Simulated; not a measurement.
# Al2S3O12: what the fields show

```
CELL_PARAMETERS angstrom
4.01600 2.31864 7.12000
-4.01600 2.31864 7.12000
0.00000 -4.63728 7.12000
ATOMIC_POSITIONS crystal
Al 0.14273 0.14273 0.14273
Al 0.85727 0.85727 0.85727
Al 0.35182 0.35182 0.35182
Al 0.64818 0.64818 0.64818
S 0.54031 0.24861 0.96282
S 0.96282 0.54031 0.24861
S 0.24861 0.96282 0.54031
S 0.45969 0.75139 0.03718
S 0.03718 0.45969 0.75139
S 0.75139 0.03718 0.45969
O 0.38233 0.19946 0.99162
O 0.99162 0.38233 0.19946
O 0.19946 0.99162 0.38233
O 0.61767 0.80054 0.00838
O 0.00838 0.61767 0.80054
O 0.80054 0.00838 0.61767
O 0.74265 0.11003 0.88050
O 0.88050 0.74265 0.11003
O 0.11003 0.88050 0.74265
O 0.25735 0.88997 0.11950
O 0.11950 0.25735 0.88997
O 0.88997 0.11950 0.25735
O 0.51637 0.45885 0.81710
O 0.81710 0.51637 0.45885
O 0.45885 0.81710 0.51637
O 0.48363 0.54115 0.18290
O 0.18290 0.48363 0.54115
O 0.54115 0.18290 0.48363
O 0.52243 0.22401 0.15867
O 0.15867 0.52243 0.22401
O 0.22401 0.15867 0.52243
O 0.47757 0.77599 0.84133
O 0.84133 0.47757 0.77599
O 0.77599 0.84133 0.47757
```

Space group R-3; computed pressure about 3 GPa in this cell.

Method: DFT, PBE, plane-wave PAW, default files, scalar-relativistic.

In a PAW calculation such maps are meaningful between the atoms, not at the nuclei.

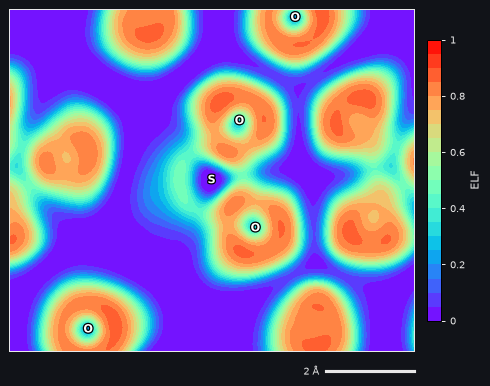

Figure 1. ELF on the (100) plane of the calculation cell.

> What does the map show?

- The section cuts through S and O sites.
- Atoms just off the plane (Al, 0.7 Å away, S, 0.5 Å away and O, 0.4 Å away) can leave unmarked features too.
- S–O (1.48 Å): the ELF peaks at about 0.85 between the atoms (a polar covalent bond).
- The ELF also peaks beside O, away from the bonds: lone-pair regions.

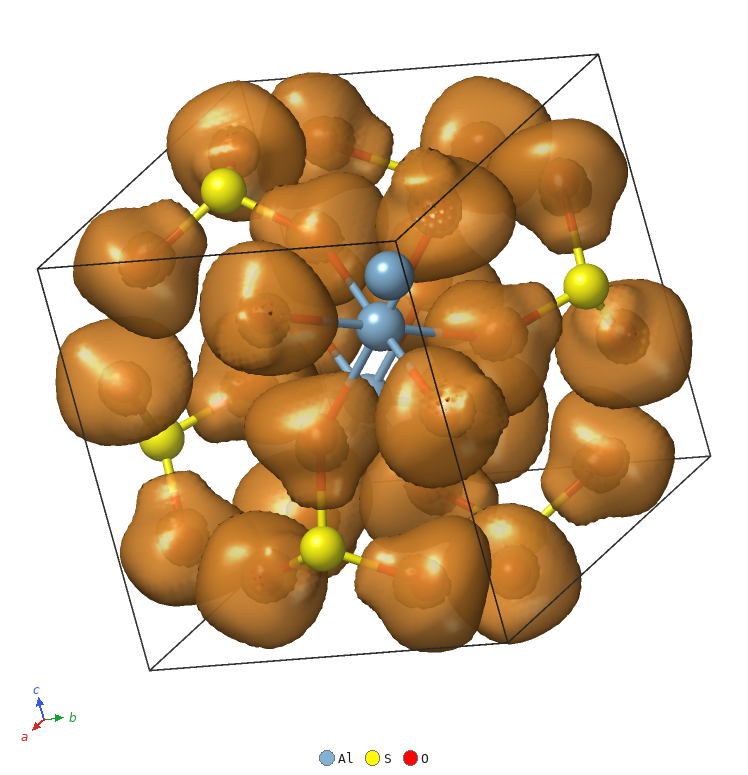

Figure 2. Isosurface of the ELF at 0.7 (orange), seen slightly off an axis. Only the valence region is drawn (cores and ρ < 0.01 e/Å³ removed). Sticks mark near contacts.

> Where are the electrons localised?

The ELF exceeds this value in 24 regions on O in which the atom's valence shell and bonds are merged, counted in one cell of 34 atoms. Regions shared between cells count once. Profiles from the grid: S–O (1.47 Å): the ELF peaks at about 0.85 between the atoms (a polar covalent bond). Al–O (1.88 Å): the ELF peaks at about 0.85 in the valence shell of O, 0.6 Å from its nucleus, and is about 0.80 at the midpoint.

> Metal or insulator at this level of theory?

It is gapped, with a Kohn–Sham gap of 6.3 eV on the k-point mesh (the band edges may lie off the mesh, which would make the gap smaller).

Timing: a run of the calculation behind this (34 atoms in its input) needed 3.1 min of wall time on one thread of Intel Xeon 6975P-C (Granite Rapids). Command: `dft run input.yaml --threads 1 --pin off --max-ram 3072MiB --backend cpu --events-out ev --progress --plain --runs-dir out`. The host was shared, so the time is rough. The program was a development build.
